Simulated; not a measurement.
# Geometry relaxation, with input and output: NiSi$_{2}$ (part 2 of 2)

NiSi$_{2}$ (Fm-3m, 3 atoms in the cell); DFT PBE, scalar-relativistic, plane waves, PAW, no spin polarisation; cutoff 420 eV, 14×14×14 k-mesh, Gaussian smearing of 0.1 eV. The structure derives from an entry of the Crystallography Open Database.

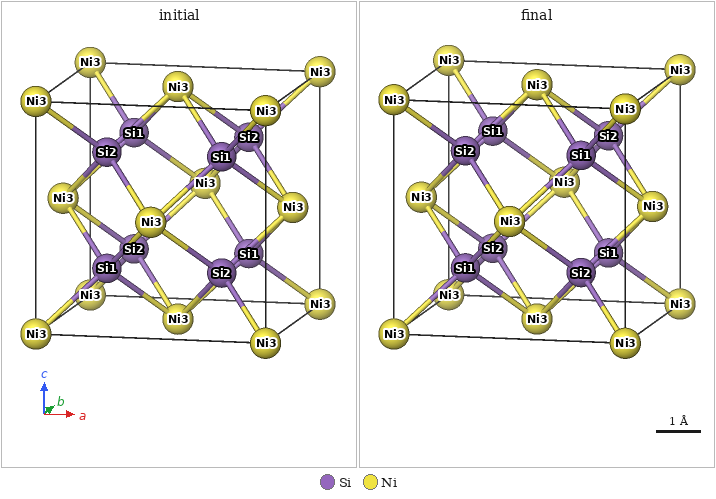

Fig. 1: Before (left) and after (right) the relaxation, at one scale (ball-and-stick view of the cell 4 times as large as that of the calculation, set on its symmetry axes, seen slightly off an axis). The atoms keep their places relative to the cell (all moves are under 0.005 Å). Cell: a = b = c 5.406 → 5.447 Å (+0.8 %). Volume +2.3 %. Distances before and after: Si1–Ni3 2.341 → 2.359 Å. The space group stays Fm-3m (No. 225). After 3 geometry steps the energy has fallen by 3.1 meV per atom. All forces vanish by symmetry, so only the cell relaxes. The pressure goes from 3.45 to 0.01 GPa. A last SCF at the same geometry on a re-selected plane-wave basis shifts the energy by −0.1 meV per atom. (Atoms are counted from 1 in the order of the input.)

```
basis re-selected at this cell: Δ(F+E_penalty+E_count) = -2.681e-4 eV, ΔP = +0.004 GPa vs the last step (what re-selecting the basis moved, of the pressure what is left beyond the Pulay correction that the steps carried, after the strain that the cell walked since its last selection, with what the two solves' SCF thresholds leave and, on support functions, any second-order correction that the steps lacked; it is no measure of the basis error at this ecutwfc). This SCF's stress stands 5.23e-3 GPa from its target on what of the cell is left free (relax.cell.stress_tol is 5.00e-2 GPa) and its largest allowed force component is 1.20e-16 eV/Å (relax.f_tol is 5.00e-3 eV/Å): within both
SCF converged after 6 iterations
Free energy (F): -7112.406159 eV
Harris-Foulkes:  -7112.406159 eV  (|F-HF|=5.46e-12)
Internal energy: -7112.401835 eV  (E = F + TS)
E sigma→0 (E₀):  -7112.403997 eV
Entropy (-TS):   -0.004324 eV (-1.441 meV/atom)
Fermi energy:    12.919483 eV
--- Per-component energies (eV) ---
  E_band       = -351.383632
  E_kinetic    = 369.192265
  E_local      = -4935.878793  (includes V_loc(G=0)·N_el)
  E_nonlocal   = 679.807427
  E_hartree    = 2133.707911
  E_xc         = -198.781366
  E_vxc        = -207.825021  (∫ρ·V_xc dr)
  E_paw        = -2651.565759  (= ΣΔE_a)
  E_vpaw       = -524.096085  (= ΣTr[D̂ρ^β])
  E_aug_tail   = 0.000577  (compensation charges beyond the density's cutoff)
  E_ewald      = -2508.884098
  E_smearing   = -0.004324  (= −TS)
  E_closure    = 0.000000  (closes the sum)
  Σ components = -7112.406159   (vs F -7112.406159, Δ=0.00e0)
--- Forces (eV/Å), atoms counted from 1 ---
  atom   1  Si    -0.00000000    -0.00000000     0.00000000
  atom   2  Si     0.00000000     0.00000000    -0.00000000
  atom   3  Ni     0.00000000    -0.00000000     0.00000000
  max |Σ_I F_I| component: 8.33e-17 eV/Å
--- Stress (GPa, compression-positive) ---
        0.005227      -0.000000      -0.000000
       -0.000000       0.005227      -0.000000
       -0.000000      -0.000000       0.005227
  P = ⅓ Tr σ = 0.0052 GPa (0.052 kbar)
--- Band table (eV; the first three rows and the last of 104) ---
  k-point 0: bands = ["-91.6287", "-52.0243", "-52.0243", "-52.0243", "-0.7702", "7.8291", "7.8291", "7.8291", "9.5142", "9.5142", "12.4076", "14.5836", "14.5836", "14.5836", "15.1809", "15.1809", "15.1809"]
  k-point 1: bands = ["-91.6287", "-52.0243", "-52.0243", "-52.0243", "-0.6958", "7.6662", "7.8531", "7.8531", "9.4998", "9.4998", "12.3656", "13.7269", "14.1889", "14.1889", "15.5770", "15.5770", "16.1565"]
  k-point 2: bands = ["-91.6287", "-52.0244", "-52.0243", "-52.0243", "-0.4733", "7.2080", "7.9208", "7.9208", "9.4654", "9.4654", "11.7998", "13.4074", "13.6274", "13.6274", "15.8464", "15.8464", "16.8609"]
  k-point 103: bands = ["-91.6287", "-52.0249", "-52.0248", "-52.0246", "3.8308", "4.3306", "5.7869", "6.5131", "9.2084", "9.3392", "9.4224", "9.8370", "10.5339", "14.3964", "15.7967", "16.9584", "18.7876"]
--- Relaxed structure (4 steps of the walk, 4 accepted, 1 SCFs on fresh bases) ---
  F+E_penalty+E_count = -7112.40615862 eV   max|allowed force component| = 1.203e-16 eV/Å   (the final SCF, on the basis selected at the relaxed cell)
  cell:  # Å, volume = 40.3998 Å³
    - [-1.0510017225070767e-34, 2.7234320860198897, 2.7234320860198897]
    - [2.7234320860198897, -5.7998852060970715e-34, 2.7234320860198897]
    - [2.7234320860198897, 2.7234320860198897, -6.0865811236698105e-34]
  atoms:
    - { symbol: Si, position: [0.24999999999999997, 0.24999999999999997, 0.24999999999999997] }
    - { symbol: Si, position: [0.75, 0.75, 0.75] }
    - { symbol: Ni, position: [6.42160962086894e-35, -4.3898265623999326e-35, -3.378573807271523e-35] }
```

## Trajectory as extended XYZ (Å, eV, eV/Å), 5 frames, from step=1 to step=5
```
3
Lattice="0.0000 2.7030 2.7030 2.7030 0.0000 2.7030 2.7030 2.7030 0.0000" Properties=species:S:1:pos:R:3:forces:R:3 step=1 energy=-7112.39663 pressure_GPa=3.45
Si    1.3515    1.3515    1.3515    0.0000   0.0000   0.0000
Si    4.0545    4.0545    4.0545    0.0000   0.0000   0.0000
Ni    0.0000    0.0000    0.0000    0.0000   0.0000   0.0000
3
Lattice="0.0000 2.7139 2.7139 2.7139 0.0000 2.7139 2.7139 2.7139 0.0000" Properties=species:S:1:pos:R:3:forces:R:3 step=2 energy=-7112.40397 pressure_GPa=1.56
Si    1.3570    1.3570    1.3570    0.0000   0.0000   0.0000
Si    4.0709    4.0709    4.0709    0.0000   0.0000   0.0000
Ni    0.0000    0.0000    0.0000    0.0000   0.0000   0.0000
3
Lattice="0.0000 2.7231 2.7231 2.7231 0.0000 2.7231 2.7231 2.7231 0.0000" Properties=species:S:1:pos:R:3:forces:R:3 step=3 energy=-7112.40589 pressure_GPa=0.06
Si    1.3615    1.3615    1.3615    0.0000   0.0000   0.0000
Si    4.0846    4.0846    4.0846    0.0000   0.0000   0.0000
Ni    0.0000    0.0000    0.0000    0.0000   0.0000   0.0000
3
Lattice="0.0000 2.7234 2.7234 2.7234 0.0000 2.7234 2.7234 2.7234 0.0000" Properties=species:S:1:pos:R:3:forces:R:3 step=4 energy=-7112.40589 pressure_GPa=0.00
Si    1.3617    1.3617    1.3617    0.0000   0.0000   0.0000
Si    4.0851    4.0851    4.0851    0.0000   0.0000   0.0000
Ni    0.0000    0.0000    0.0000    0.0000   0.0000   0.0000
3
Lattice="0.0000 2.7234 2.7234 2.7234 0.0000 2.7234 2.7234 2.7234 0.0000" Properties=species:S:1:pos:R:3:forces:R:3 step=5 energy=-7112.40616 pressure_GPa=0.01
Si    1.3617    1.3617    1.3617    0.0000   0.0000   0.0000
Si    4.0851    4.0851    4.0851    0.0000   0.0000   0.0000
Ni    0.0000    0.0000    0.0000    0.0000   0.0000   0.0000
```

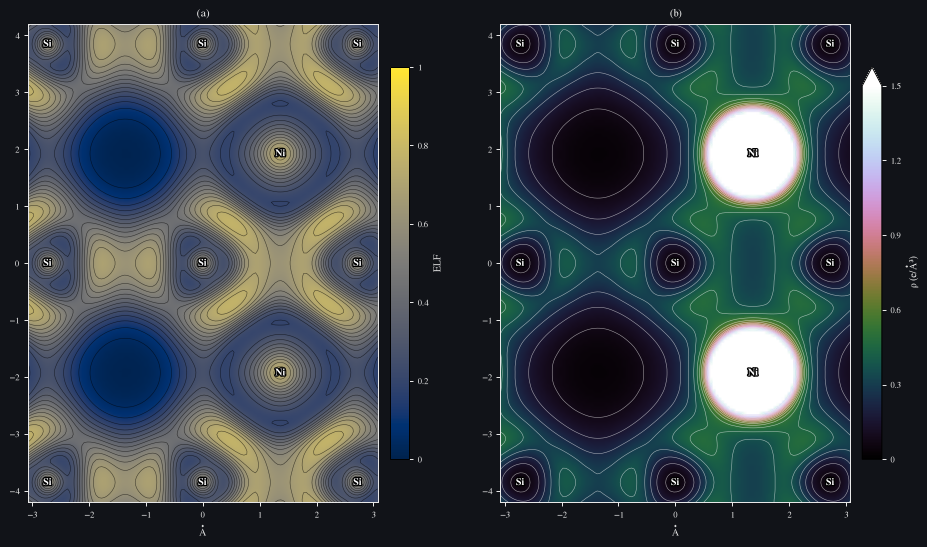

Fig. 2: (a) ELF; (b) valence charge density (pseudo) on the (011) plane of the conventional cell. Si–Ni (2.36 Å): the density is about 0.46 e/Å³ at the midpoint; the ELF is about 0.50 at the midpoint. Away from the nuclei the density in this plane falls to 0.03 e/Å³ at its lowest. The strong features right at Ni lie inside the PAW spheres (semicore, d or f shells) and say nothing about bonding. In a PAW calculation such maps are meaningful between the atoms, not at the nuclei.

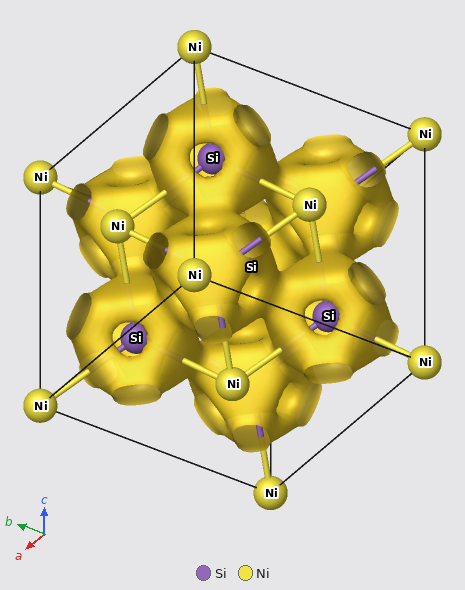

Fig. 3: Isosurface of the ELF at 0.55 (yellow), seen at an oblique angle. Only the valence region is drawn (cores and ρ < 0.01 e/Å³ removed). Sticks mark near contacts. The outline is the cell set on symmetry axes. Values along some short contacts: Si–Ni (2.36 Å): the ELF is about 0.50 at the midpoint.

The run was set up as follows.

## Input file
```yaml
crystal:
  lattice:
    - [0.0, 2.703, 2.703]
    - [2.703, 0.0, 2.703]
    - [2.703, 2.703, 0.0]
  atoms:
    - { symbol: Si, position: [0.25, 0.25, 0.25] }
    - { symbol: Si, position: [0.75, 0.75, 0.75] }
    - { symbol: Ni, position: [0.0, 0.0, 0.0] }
basis:
  ecutwfc: 420
kpoints:
  mp_grid: { grid: [14, 14, 14] }
hamiltonian:
  xc: pbe
scf:
  occupations: { method: gaussian, width: 0.1 }
output:
  forces: true
  stress: true
  eigenvalues: true
  write_density: true
  write_potential: true
  elf: true
  volumetric_format: npy
relax:
  adjacent_minimum: "off"
  f_tol: 0.005
  max_steps: 80
  cell: { stress_tol: 0.05 }
```

Run as:
```bash
dft run input.yaml --threads 4 --pin off --max-ram 11264MiB --backend cpu --events-out ev --progress --plain --runs-dir out
```

## Results in brief

```json
{"quantity": "outcome", "value": "converged"}
{"quantity": "space group (tolerance 0.01 Å)", "value": "Fm-3m (225)"}
{"quantity": "electrons treated", "value": "26"}
{"quantity": "free energy", "value": "−7112.4062 eV"}
{"quantity": "Fermi energy", "value": "12.919 eV"}
{"quantity": "gap on the k-point mesh", "value": "none (metallic)"}
{"quantity": "pressure", "value": "0.01 GPa"}
{"quantity": "final volume", "value": "40.40 Å³"}
{"quantity": "largest force (length of the vector) at the end", "value": "under 0.001 eV/Å"}
{"quantity": "final cell", "value": "a = 3.852 Å, b = 3.852 Å, c = 3.852 Å, α = 60.00°, β = 60.00°, γ = 60.00°"}
{"quantity": "hardware", "value": "4 threads of Intel Xeon @ 2.70GHz, 189 GiB of memory available, shared host"}
{"quantity": "wall time", "value": "10 s (CPU time 33 s)"}
{"quantity": "peak memory", "value": "0.43 GiB"}
```

## Remarks

The run has no spin polarisation, so a magnetic state may lie lower.
